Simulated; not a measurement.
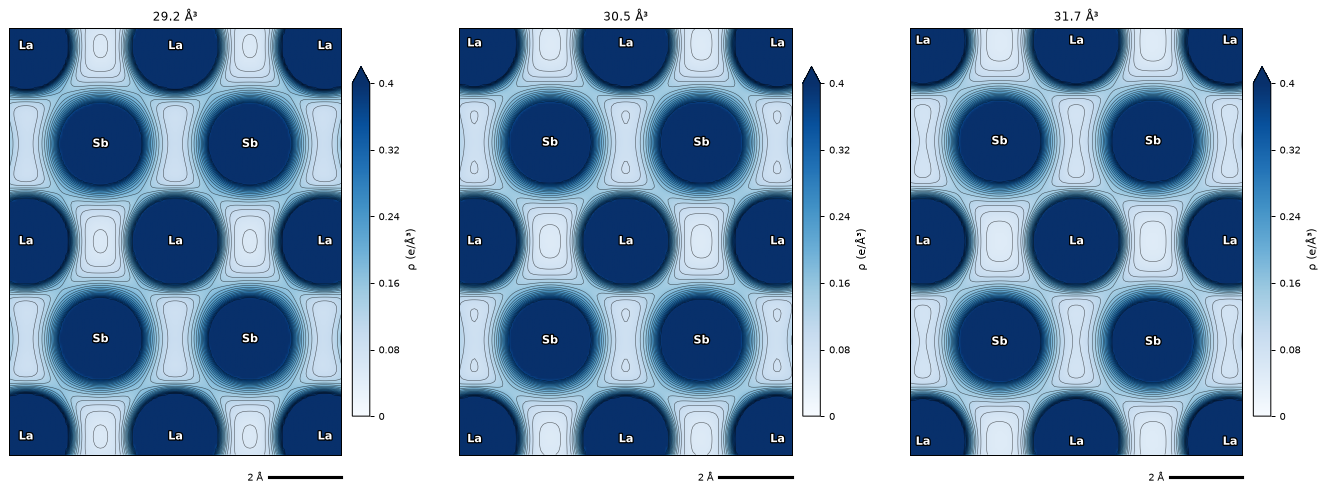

LaSb. The valence charge density (pseudo) of cells scaled evenly to different volumes (given per atom above each panel), on the (011) plane of each (indices in the axes of the cell below), at one length scale and on one colour scale.

A structure from a database of computed crystals, not necessarily the ambient phase.

These are results of Kohn-Sham DFT of a periodic cell, PBE, built-in PAW, not measurements.

The density is the valence pseudo-density of a PAW calculation; it isn't the true density close to the nuclei.

The largest cell:

```
La Sb
1.0
     4.22538    0.00000    0.00000
     0.00000    4.22538    0.00000
     0.00000    0.00000    3.54981
La Sb
1 1
Direct
  0.00000 0.00000 0.00000
  0.50000 0.50000 0.50000
```

| volume (Å³/atom) | La–Sb contact in the plane (Å) | ρ at its midpoint (e/Å³) | pressure (GPa) | 
| --- | --- | --- | --- |
| 29.25 | 3.384 | 0.161 | 2.4 | 
| 29.86 | 3.407 | ? | ? | 
| 30.47 | 3.430 | 0.151 | −0.1 | 
| 31.69 | 3.475 | 0.141 | −2.1 | 

> Estimate the missing row, and compare with the calculation.

Over the known rows ln ρ falls by 1.46 per Å of La–Sb distance (a least-squares line), which gives 0.156 e/Å³ at 3.407 Å; the calculation gives 0.155 e/Å³. For the pressure, a straight line in volume between the neighbouring rows gives 1.1 GPa; the calculation gives 1.1.

Run times: 4 timed runs behind this (PBE single point; inputs of 2 atoms) took 2.5 to 2.6 s of wall time each, on 2 threads of Arm Neoverse V1. Launch command: `dft run input.yaml --threads 2 --pin off --max-ram 5120MiB --backend cpu --events-out ev --progress --plain --runs-dir out`. The hosts were shared, so the times are rough. The program was a development build.
